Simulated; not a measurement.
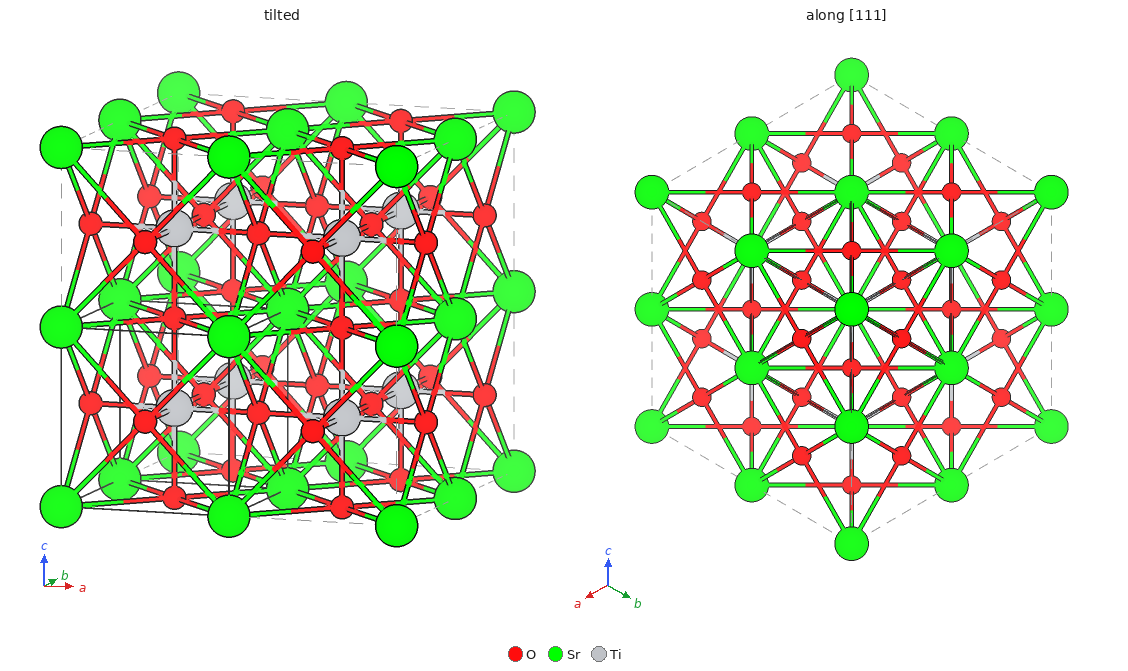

Drawn in the ball-and-stick manner and seen slightly off an axis and along [111]. The picture spans 2×2×2 cells, one unit cell being drawn with solid lines.

- It has the composition SrTiO₃.
- Strictly the space group is P4/mmm (No. 123, within 0.01 Å). It is a distorted form of a primitive cubic structure, space group Pm-3m (No. 221) within 0.25 Å: cubic perovskite.
- The cell has 5 atoms, namely 1 Sr, 1 Ti, 3 O.
- Each O atom is coordinated by four Sr and two Ti in a distorted octahedral arrangement. Each Sr atom is coordinated by twelve O in a cuboctahedral arrangement. Each Ti has six O in an octahedral arrangement.
- The bonds build a three-dimensional framework.

The structure was taken from a structure based on an entry of the Materials Project. The cell was then strained or its atoms displaced on purpose. An electronic-structure calculation with the program was run on it.

At this level of theory the cell isn't at rest (compressed, at 4 GPa), so its distances can differ from those at equilibrium, the more so the softer the solid.

Run time: the r2SCAN single point behind this (5 atoms in its input) needed 2.6 s of wall time on 8 threads of Intel Xeon Platinum 8488C (Sapphire Rapids), with a peak memory of 0.61 GiB. The host was shared with other jobs. The program was a development build.
